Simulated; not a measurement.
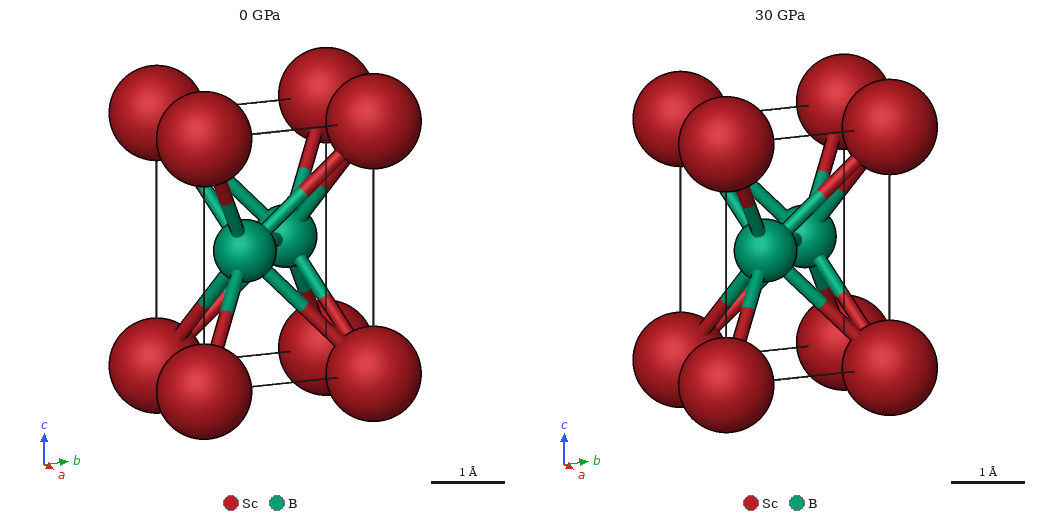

ScB2, AlB₂ type, space group P6/mmm (No. 191), relaxed (cell and atoms) under a series of hydrostatic pressures; the conventional cell is drawn at the lowest and the highest, to one scale (sticks follow a distance rule). The start was a structure as deposited in the Crystallography Open Database.

Alike in all runs: unnamed code; functional PBEsol; potentials built-in PAW; cutoff 420 eV; k mesh 10 × 10 × 8 on the run's cell of 3 atoms; occupations fermi-dirac, width 0.05 eV; no spin polarisation; no spin-orbit coupling.

| pressure (GPa) | volume (Å³/atom) | a (Å) | c (Å) |
| --- | --- | --- | --- |
| 0.0 | 9.831 | 3.125 | 3.486 |
| 2.0 | 9.732 | 3.116 | 3.472 |
| 5.0 | ? | ? | ? |
| 10.0 | 9.386 | 3.082 | 3.422 |
| 20.0 | 9.023 | 3.046 | 3.369 |
| 30.0 | 8.717 | 3.014 | 3.324 |

**Fit a third-order Birch-Murnaghan equation to the rows given and use it to fill in the volume that is left out.**

The fit gives V0 = 9.83 Å³/atom, B0 = 199 GPa and B0′ = 3.8, which puts the volume at 5.0 GPa at 9.60 Å³/atom. The run gave volume 9.595 Å³/atom; a 3.103 Å; c 3.453 Å.

**Which axis yields most up to 30 GPa?**

The c axis: a −3.6 %, c −4.7 %, against −11.3 % in volume.

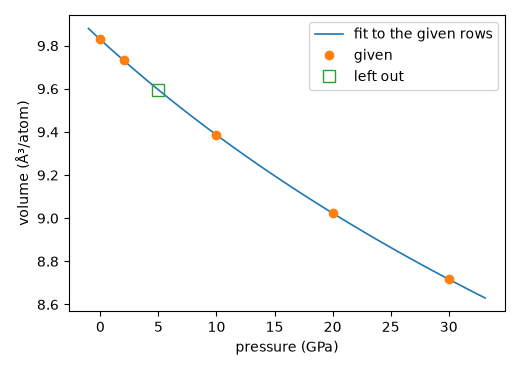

Volume against pressure, with the fit. The structure was kept in its own symmetry, so a change to another phase within this range wouldn't be seen.

Caveat: the plane-wave basis is chosen anew once the cell has moved, so the energies of steps on either side of that aren't comparable.

Time and hardware: 6 timed runs behind this (PBEsol cell relaxation; inputs of 3 atoms) took 5.8 to 9.5 s of wall time each (median 8.8 s), on 2 threads of Arm Neoverse V1. Launch command: `dft run input.yaml --threads 2 --pin off --max-ram 5632MiB --backend cpu --events-out ev --progress --plain --runs-dir out`. The hosts were shared, and the program was a development build.
